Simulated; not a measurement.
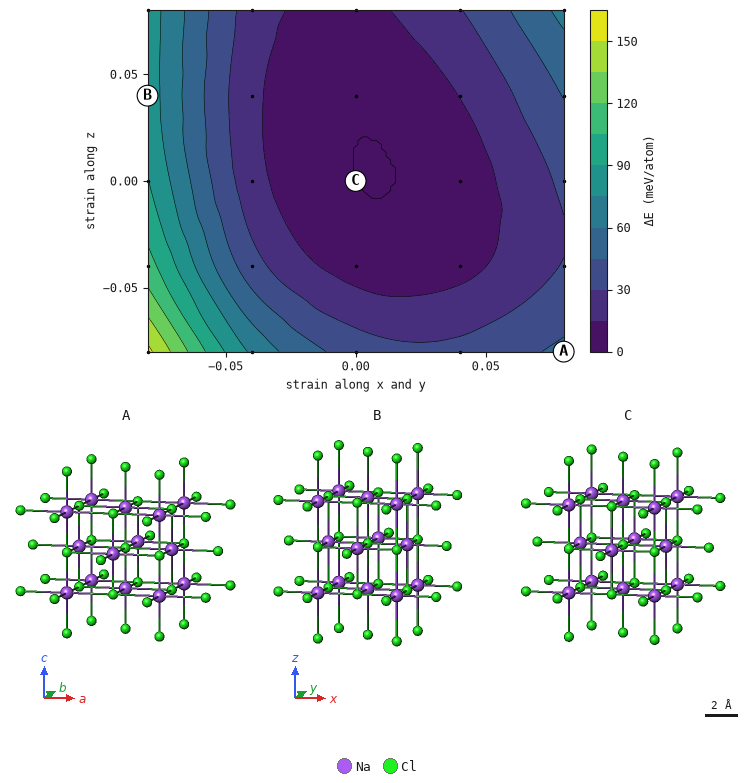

Energy scan for crystalline NaCl (Fm-3m), in which the cell is strained equally along x and y and separately along z, with the atoms kept at their fractional coordinates. x, y and z are the Cartesian axes of the input. The map is interpolated between the computed points (dots). The lettered frames are marked on it. The picture is a ball-and-stick view of the conventional cell (4 times the calculation's cell), seen slightly off an axis. Lengths and directions refer to the drawn axes.

Computed with an electronic-structure code, DFT PBE, scalar-relativistic, plane waves, PAW. Settings: plane-wave cutoff 420 eV; k-point mesh 8 × 8 × 8; occupations gaussian; smearing width 0.05 eV; no spin polarisation. Energies (free energies at the smearing named) are counted from the cell as listed in its source, which wasn't relaxed.

Where is the lowest point of the map, and what else does it tell?

Answer. In pairs of (strain along x and y; strain along z): the lowest computed point lies at (0.000, 0.000) (0.0 meV/atom), the highest at (−0.080, −0.080) (153.9 meV/atom). The valley is tilted: raising the in-plane strain is made harder by raising the strain along z (cross term 0.27 of the geometric mean of the two curvatures). Over the ranges scanned the energy rises more along the first axis, the in-plane strain. The pressure runs from −3.1 GPa at (0.080, 0.080) to 11.7 GPa at (−0.080, −0.080). The frames lie at A (0.080, −0.080): 48.1 meV/atom, B (−0.080, 0.040): 82.9 meV/atom, C (0.000, 0.000): 0.0 meV/atom.

The computed points:

Rows: strain along x and y; columns: strain along z; values in meV/atom.

```
        −0.080  −0.040  0.000  0.040  0.080
−0.080   153.9   111.8   90.7   82.9   82.9
−0.040    72.7    37.0   21.8   19.1   23.8
 0.000    38.7     9.4    0.0    2.5   11.8
 0.040    34.4    11.3    7.6   15.3   29.3
 0.080    48.1    30.9   32.7   45.6   64.4
```

Timing: 25 of the runs behind this (PBE single point; inputs of 2 atoms) took 1.1 to 2.8 s of wall time each (median 1.8 s), on one thread of Arm Neoverse V1 or virtual AMD Turin (Zen 5). Launch command: `dft run input.yaml --threads 1 --pin off --max-ram 2560MiB --backend cpu --events-out ev --progress --plain --runs-dir out`. The hosts were shared with other jobs. The program was a development build.
